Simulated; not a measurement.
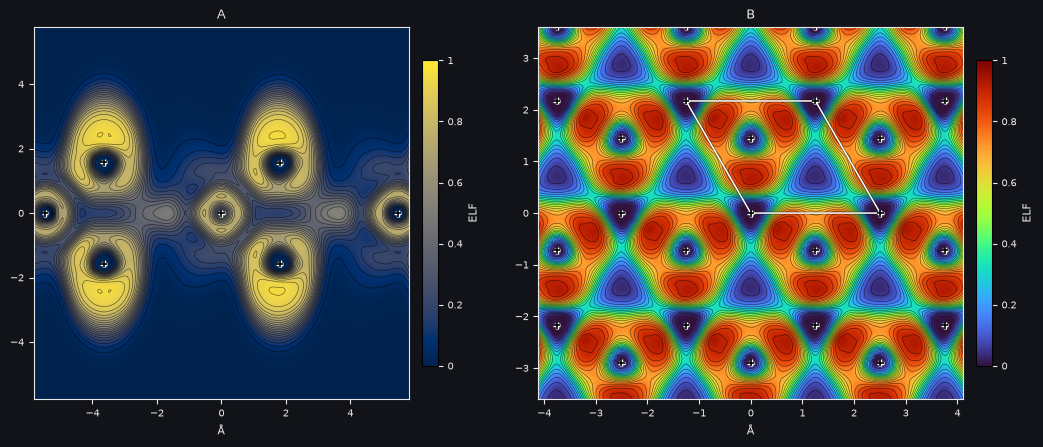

The electron localisation function of 2 systems, each on a plane through atoms (crosses mark nuclei in the plane).

Method: DFT PBE+D3(BJ), scalar-relativistic, plane waves, PAW.

System 1: ReW₁₁S₂₄ (cell charge +1, with a compensating background) (cell with a defect), the (100) plane of the calculation cell, a cut from vacuum to vacuum. The program warned that a starting moment wasn't kept; spin-polarised, but the moments vanished.

```
Re W S
1.0
     9.47915   -5.47279    0.00000
     0.00000   10.94558    0.00000
     0.00000    0.00000   16.93947
Re W S
1 11 24
Direct
  0.99973 0.16656 0.99995
  0.49978 0.16656 0.99995
  0.33277 0.33299 0.99995
  0.16617 0.49960 0.99995
  0.99973 0.66660 0.99995
  0.83330 0.33316 0.99995
  0.66640 0.49989 0.99995
  0.49969 0.66651 0.99995
  0.33307 0.83323 0.99995
  0.16634 0.00012 0.99995
  0.83313 0.83352 0.99995
  0.66670 0.99996 0.99995
  0.16490 0.16656 0.90751
  0.66653 0.16656 0.90675
  0.49959 0.33312 0.90682
  0.33294 0.49977 0.90675
  0.16629 0.66641 0.90682
  0.99973 0.33172 0.90751
  0.83318 0.49986 0.90682
  0.66644 0.66671 0.90682
  0.49988 0.83326 0.90682
  0.33303 0.00000 0.90682
  0.99973 0.83335 0.90675
  0.83457 0.00140 0.90751
  0.16490 0.16656 0.09239
  0.66653 0.16656 0.09316
  0.49959 0.33312 0.09309
  0.33294 0.49977 0.09316
  0.16629 0.66641 0.09309
  0.99973 0.33172 0.09239
  0.83318 0.49986 0.09309
  0.66644 0.66671 0.09309
  0.49988 0.83326 0.09309
  0.33303 0.00000 0.09309
  0.99973 0.83335 0.09316
  0.83457 0.00140 0.09239
```

System 2: BN, the (001) plane of the conventional cell. Space group R3m; a cell that goes back to a database of computed crystals (as listed there, or changed since), not necessarily the ambient phase.

Q: Which map belongs to which system?

A: Panel A is system 1, ReW₁₁S₂₄: the plane holds Re, W and S. Re–S (2.39 Å): the ELF peaks at about 0.85 in the valence shell of S, 0.8 Å from its nucleus, and is about 0.50 at the midpoint. Panel B is system 2, BN: the plane holds B and N. B–N (1.45 Å): the ELF peaks at about 0.95 between the atoms (a polar covalent bond).

Wall times: PBE+D3(BJ) cell relaxation (2 atoms), 17 s on 2 threads; PBE+D3(BJ) relaxation (36 atoms), 2.1 min on 4 threads. They ran on Arm Neoverse V2. Launch command of the longer: `dft run input.yaml --threads 4 --pin off --max-ram 10240MiB --backend cpu --events-out ev --progress --plain --runs-dir out`. Each time covers all that its run computed. The hosts were shared with other jobs. The program was a development build.
